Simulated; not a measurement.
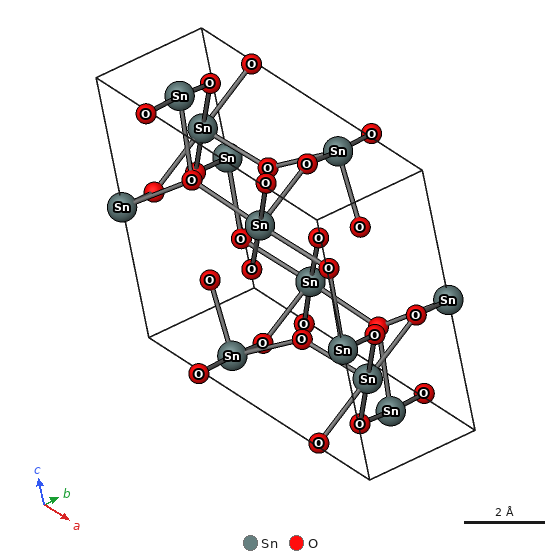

Figure: ball-and-stick view slightly off an axis. The lines enclose the supercell; boundary atoms appear with their images. The host is SnO2, in a cell of 24 sites, and the cell carries a charge of -3.

### Describe the defect.

A tin vacancy. Around the empty site lie six O at about 2.2 Å.

Setup: DFT PBE, scalar-relativistic, plane waves, PAW; plane-wave cutoff 420 eV, 3×3×3 k-points, Gaussian smearing of 0.01 eV, collinear spins.

### Is a magnetic moment found?

Yes, a net moment of 1.0 μB per cell in this solution, though bands are partly filled on the k-mesh, so it needn't be a moment of the defect.

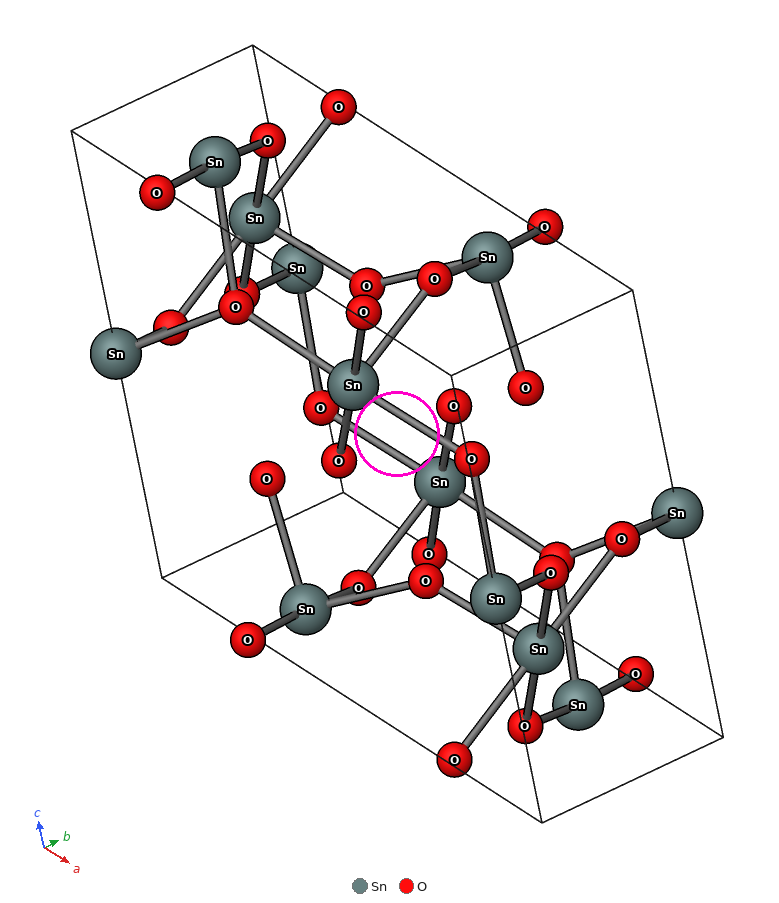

The same cell with a ring at the defect's site.

The atoms were relaxed in the host's cell with DFT PBE, scalar-relativistic, plane waves, PAW.

Time and hardware: the PBE relaxation behind this (23 atoms in its input) took 52 s of wall time on 4 threads of Arm Neoverse V2, with a peak memory of 1.5 GiB. The machine was shared, and the program was a development build.
